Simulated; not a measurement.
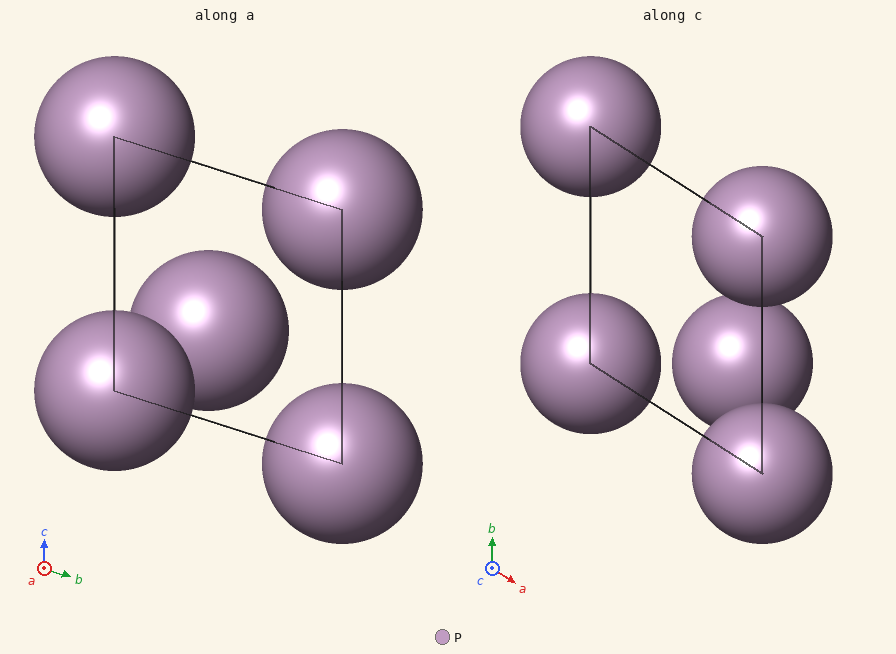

An orthographic space-filling view of the structure, along the a axis and along the c axis. The unit cell is drawn as a box.

P, a = 3.47 Å, b = 3.60 Å, c = 3.79 Å, α = 91.64°, β = 116.92°, γ = 117.89°.

The calculation used an electronic-structure code, DFT PBE, scalar-relativistic, plane waves, PAW, with 420 eV cutoff, k-points about 0.18 Å⁻¹ apart, Gaussian smearing of 0.1 eV, no spin polarisation.

> What is the electronic character?

No gap: in this calculation bands cross the Fermi level.

> What is the computed pressure?

The computed pressure is -4.2 GPa (stretched: it would shrink). The stress isn't hydrostatic: its largest component is 5.8 GPa in size.

Starting structure: a structure listed in the Materials Project. The cell was then strained or its atoms displaced on purpose. The program was used for an electronic-structure calculation on it.

At this level of theory the cell isn't at rest (stretched, at -4 GPa), so its distances can differ from those at equilibrium, the more so the softer the solid.

Time and hardware: the PBE single point behind this (2 atoms in its input) took 33 s (wall time) on one thread (processor not recorded). The command was `dft run input.yaml --threads 1 --pin off --max-ram 1331MiB --backend cpu --events-out ev --progress --plain --runs-dir out`. The program was a development build.
